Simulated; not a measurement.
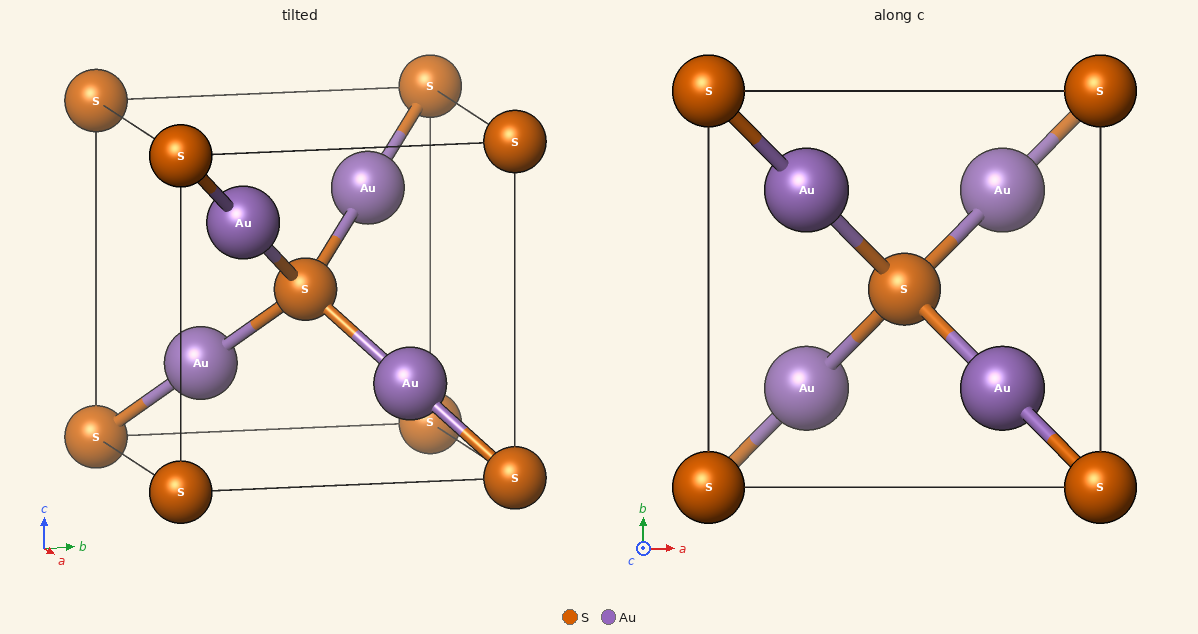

Structure drawing (ball-and-stick), viewed slightly off an axis and along the c axis. The box is the unit cell; atoms on or close to its faces, edges and corners are drawn wherever they repeat.

Au2S, a = 5.280 Å, b = 5.340 Å, c = 5.280 Å, α = 90.00°, β = 90.00°, γ = 90.00°. Strictly the space group is P4_2/nnm (No. 134, within 0.01 Å). It is a distorted form of a primitive cubic structure, space group Pn-3m (No. 224) within 0.25 Å: cuprite (Cu₂O) type. The structure was taken from a structure as deposited in the Crystallography Open Database. The cell was then strained or its atoms displaced on purpose. A calculation with the program used it as input.

This one geometry was computed with an electronic-structure code (DFT, plane waves, PAW) at three levels of theory: HSE06, PBE and r2SCAN. It was relaxed with r2SCAN and then strained.

Which level gives the highest pressure at this volume, and what does that say about its equilibrium volume?

Highest: PBE (1.1 GPa), which points to the largest equilibrium volume. Lowest, with the smallest volume: r2SCAN (-0.9 GPa). Levels within 0.5 GPa of each other can't be told apart.

How does the band gap change with the level of theory?

PBE: a gap of 2.04 eV, direct; r2SCAN: a gap of 2.42 eV, direct; HSE06: a gap of 2.91 eV, direct.

Collect the results in a table.

| level | cutoff (eV) | k-mesh of the run's cell | gap (eV) | pressure (GPa) |
| --- | --- | --- | --- | --- |
| HSE06 | 420 | 4×4×4 | 2.91 | 0.3 |
| PBE | 420 | 6×6×6 | 2.04 | 1.1 |
| r2SCAN | 500 | 6×6×6 | 2.42 | -0.9 |

Gaps are taken on the k-mesh or band path of each run.

Wall time of the runs with 6 atoms in the input: PBE single point, 8.9 s; r2SCAN single point, 19 s; HSE06 single point, 2.3 min. They ran on 4 threads of Arm Neoverse N1. Launch command: `dft run input.yaml --threads 4 --pin off --max-ram 4608MiB --backend cpu --events-out ev --progress --plain --runs-dir out`. Each time covers all that its run computed. The hosts were shared with other jobs. The program was a development build.
